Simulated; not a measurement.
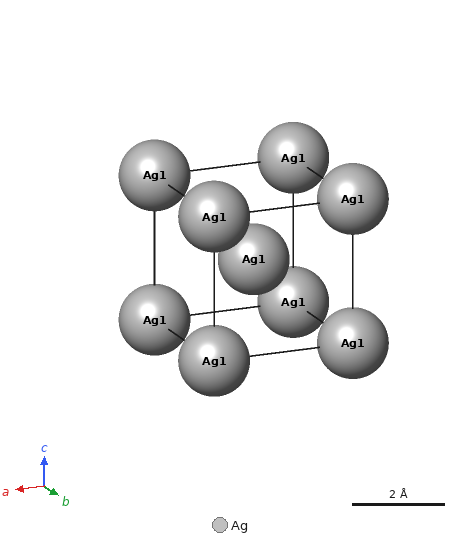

The starting point is a crystal of Ag (set up in Im-3m). The picture is a spheres-only view of the conventional cell (2 times the calculation's cell), seen from a free direction. Lengths and directions refer to the drawn axes.

Computed with an electronic-structure code, DFT PBE, scalar-relativistic, plane waves, PAW. (plane-wave cutoff 420 eV; occupations gaussian; smearing width 0.1 eV; no spin polarisation) The k-mesh is chosen for each cell (18×18×18, 12×12×12).

Now this is done to it. Every silver atom is replaced by potassium, which gives K. Cell and atoms are relaxed again (to zero pressure within 0.1 GPa, forces under 0.01 eV/Å).

Q: What is the effect?

A: The volume per atom goes from 18.02 to 73.62 Å³. Cell: a = b = c 3.303 → 5.281 Å (+59.9 %). Volume +308.5 %. The space group stays Im-3m (No. 229).

Drawn alike, the variant:

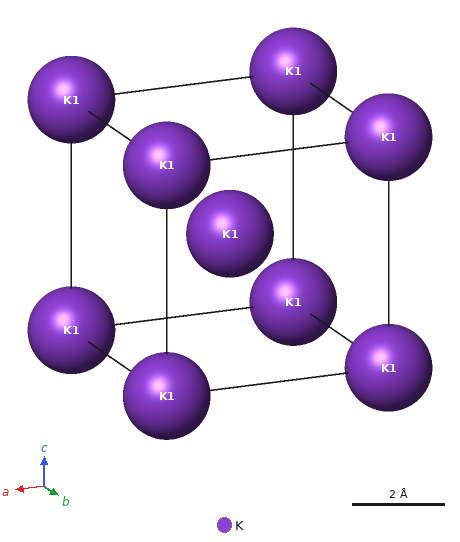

Time and hardware: of two of the runs behind this (PBE cell relaxation), the shorter needed 2.5 s of wall time and the longer 8.7 s, on one thread of Arm Neoverse V2 or Intel Xeon 6975P-C (Granite Rapids). The hosts were shared, and the program was a development build.
